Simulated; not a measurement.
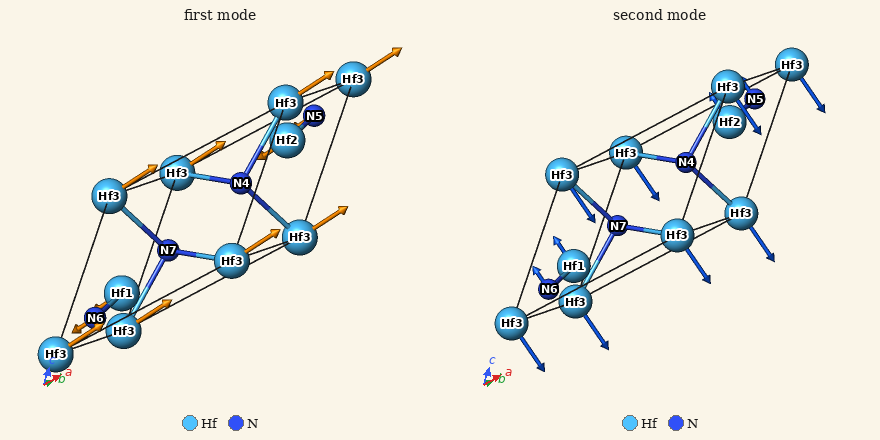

The system is Hf₃N₄ (R-3m, No. 166; 7 atoms in the cell); the picture shows the reference structure; its two panels give the patterns of the first and the second mode as arrows. The energy is mapped over two normal modes frozen in (zone-centre modes of the 7-atom cell of this scan). Coordinates scanned: (1) amplitude of mode 4 (55 cm⁻¹), largest displacement; (2) amplitude of mode 5 (55 cm⁻¹), largest displacement. Nothing is relaxed (the cell and all other modes fixed). Grid: 5 × 5 points; 9 points were computed and 16 follow by symmetry. Points are written as (first, second). All energies are given in eV per cell relative to the lowest grid point. The calculation used DFT PBE, scalar-relativistic, plane waves, PAW. Settings: cutoff 520 eV, k-mesh 9×9×9, gaussian smearing 0.05 eV, no spin polarisation.

Its coordinates:

```xyz
7
Lattice="1.7071 0.9856 8.4499 -1.7071 0.9856 8.4499 0.0000 -1.9712 8.4499" Properties=species:S:1:pos:R:3 pbc="T T T"
Hf    0.0000    0.0000    5.6282
Hf    0.0000    0.0000   19.7215
Hf    0.0000    0.0000    0.0000
N     0.0000    0.0000   15.7654
N     0.0000    0.0000   21.9966
N     0.0000    0.0000    3.3531
N     0.0000    0.0000    9.5842
```

Range: amplitude of mode 4 (55 cm⁻¹), largest displacement from −0.604 to 0.604 Å; amplitude of mode 5 (55 cm⁻¹), largest displacement from −0.604 to 0.604 Å.

Predict the map.

Answer. The lowest grid point is at (0.000 Å, 0.000 Å). No other kind of well shows on this grid. The highest grid point, (−0.604 Å, −0.604 Å), lies 3.93 eV above the lowest. The gap on the k-mesh is 1.1 eV at the lowest point and runs from 1.1 to 1.9 eV over the map.

```
second ↓, first →  −0.604  −0.302  0.000  0.302  0.604
            0.604    3.93    1.88   1.40   1.88   3.93
            0.302    1.96    0.50   0.20   0.50   1.96
            0.000    1.35    0.20   0.00   0.20   1.35
           −0.302    1.96    0.50   0.20   0.50   1.96
           −0.604    3.93    1.88   1.40   1.88   3.93
```

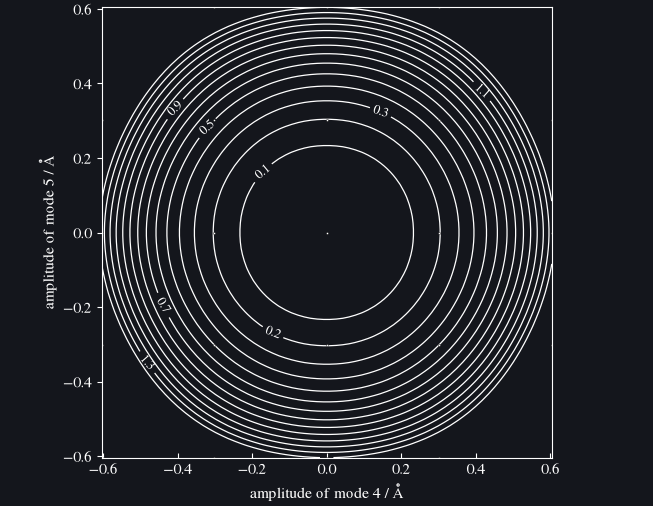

Drawn: contour lines labelled in eV (none above 1.4), dots at the grid points. Between grid points the surface is interpolated.

Each point was launched as `dft run input.yaml --threads 2 --pin off --max-ram 4096MiB --backend cpu --events-out ev --progress --plain --runs-dir out`. The whole map (9 points run) took 32 min on 2 threads of Arm Neoverse N1 (shared host).

PAW datasets: the set soft_1.
